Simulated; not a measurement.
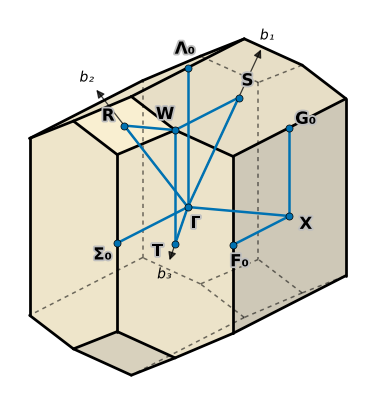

For Al2InAs3, the geometry relaxed with the program, DFT PBE, scalar-relativistic, plane waves, PAW: the first Brillouin zone and its special points. Geometry calculated from the standardised cell; symmetry tolerance 0.002 Å.

Space group Imm2 (No. 44); a = 4.148 Å, b = 12.446 Å, c = 5.880 Å, α = 90.00°, β = 90.00°, γ = 90.00°.

Labels and path follow the convention of Hinuma et al. (2017), as computed by seekpath; the arrows show the directions of the reciprocal primitive vectors b₁, b₂, b₃, in which coordinates are given; lengths include the factor 2π.

Q: List the special points with their coordinates and distances from Γ.

A:
```tsv
point	k₁	k₂	k₃	length of k (1/Å)
Γ	0	0	0	0.000
X	1/2	−1/2	1/2	0.505
S	1/2	0	0	0.591
R	0	1/2	0	0.927
T	0	0	1/2	0.798
W	1/4	1/4	1/4	0.961
Σ₀	−0.278	0.278	0.278	0.842
F₀	0.278	−0.278	0.722	0.842
Λ₀	0.306	0.306	−0.306	0.654
G₀	0.694	−0.306	0.306	0.654
```

Q: What is the zone's volume?

A: (2π)³ over the primitive cell's volume of 151.76 Å³: 1.63 Å⁻³.

The PBE cell relaxation behind this (6 atoms in its input) took 3.6 min of wall time on one thread of Intel Xeon 6975P-C (Granite Rapids), with a peak memory of 1 GiB. The host was shared with other jobs. The program was a development build.
